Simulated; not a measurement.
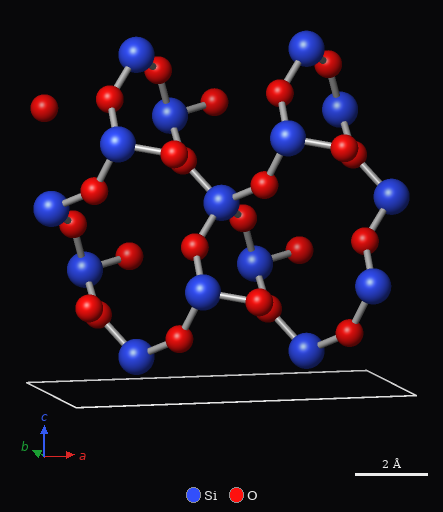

This is the input geometry for a relaxation of a slab of composition Si7O12 (cut from the P3_121 phase). Style: ball-and-stick. Shown: the 2 × 1 repeat of the cell, outlined in the plane, without the vacuum (origin shifted), slightly off an axis.

Case: (1 0 0) slab, atoms relaxed. The slab is the (1 0 0) face of SiO2.

Level of theory: DFT PBEsol, scalar-relativistic, plane waves, PAW.

Input file:
```yaml
crystal:
  lattice:
    - [4.9474803995, 0.0, 0.0]
    - [0.0, 5.440497916, 0.0]
    - [0.0, 0.0, 23.5694967576]
  atoms:
    - { symbol: Si, position: [0.97038636, 0.5000169868, 0.3182078971] }
    - { symbol: O, position: [0.1603253493, 0.2854779349, 0.3446565196] }
    - { symbol: O, position: [0.7790868219, 0.6188172169, 0.3667506783] }
    - { symbol: O, position: [0.5609046285, 0.0479229294, 0.3931997281] }
    - { symbol: Si, position: [0.2649650204, 0.1666923604, 0.4037041418] }
    - { symbol: Si, position: [0.7649650204, 0.8333585998, 0.4145037553] }
    - { symbol: O, position: [0.0609046285, 0.9521280309, 0.425008169] }
    - { symbol: O, position: [0.2790868219, 0.3812337434, 0.4514572188] }
    - { symbol: O, position: [0.6603253493, 0.7145730254, 0.4735513776] }
    - { symbol: Si, position: [0.47038636, 0.5000339735, 0.5] }
    - { symbol: O, position: [0.6603253493, 0.2854949217, 0.5264486224] }
    - { symbol: O, position: [0.2790868219, 0.6188342036, 0.5485427812] }
    - { symbol: O, position: [0.0609046285, 0.0479399161, 0.574991831] }
    - { symbol: Si, position: [0.7649650204, 0.1667093472, 0.5854962447] }
    - { symbol: Si, position: [0.2649650204, 0.8333755866, 0.5962958582] }
    - { symbol: O, position: [0.5609046285, 0.9521450177, 0.6068002719] }
    - { symbol: O, position: [0.7790868219, 0.3812507302, 0.6332493217] }
    - { symbol: O, position: [0.1603253493, 0.7145900121, 0.6553434804] }
    - { symbol: Si, position: [0.97038636, 0.5000509603, 0.6817921029] }
basis:
  ecutwfc: 420
kpoints:
  mp_grid: { grid: [6, 5, 1] }
hamiltonian:
  xc: pbesol
scf:
  occupations: { method: gaussian, width: 0.05 }
output:
  forces: true
  eigenvalues: true
  write_density: true
  write_potential: true
  elf: true
  volumetric_format: npy
relax:
  adjacent_minimum: "off"
  f_tol: 0.02
  max_steps: 60
efield:
  axis: 3
  dipole_correction: true
  ramp_width: 0.04
```

Command:
```bash
dft run input.yaml --threads 2 --pin off --max-ram 5120MiB --backend cpu --events-out ev --progress --plain --runs-dir out
```

**What does the optimiser find from here?**

The largest moves relative to the structure's centre, 0.49 Å, are those of Si1 and Si19. Si19 goes at 78° to the normal (+c side). By element the largest moves are Si 0.49 Å, O 0.11 Å. The cell stays as it was. Among the contacts that change: O17–Si19 1.619 → 1.659 Å, O2–Si5 1.619 → 1.626 Å. Among the angles between lasting bonds that change: Si14–O17–Si19 143.3° → 164.7°, O2–Si1–O3 110.7° → 103.9°, Si1–O2–Si5 143.3° → 146.3°. After 6 accepted moves (7 points after the start) the energy has fallen by 0.308 eV per cell of the calculation. The largest force component goes from 2.2 to 0.0064 eV/Å. The line search rejected the trial step at point 5 of the run, counted from 0. The run took 6 min on 2 threads of Intel(R) Xeon(R) Platinum 8488C (Sapphire Rapids), on a shared host, peak memory 1.2 GiB.

Step by step:

| step | E − E(0), meV/atom | largest force component, eV/Å | note |
| --- | --- | --- | --- |
| 0 | 0.00 | 2.2051 |  |
| 1 | -6.98 | 1.3744 |  |
| 2 | -12.36 | 0.2374 |  |
| 3 | -15.00 | 0.1480 |  |
| 4 | -15.99 | 0.0894 |  |
| 5 | -15.73 | 0.1683 | rejected |
| 6 | -16.16 | 0.0208 |  |
| 7 | -16.20 | 0.0064 |  |

The end point in the same view:

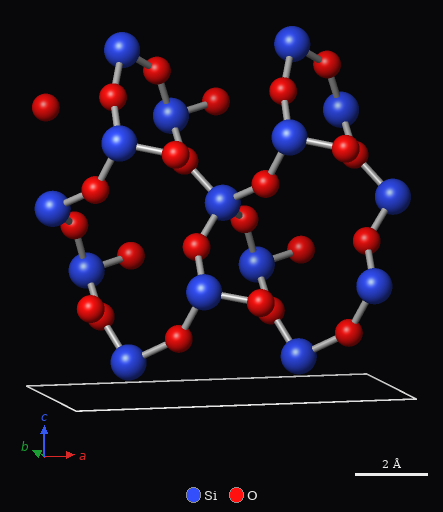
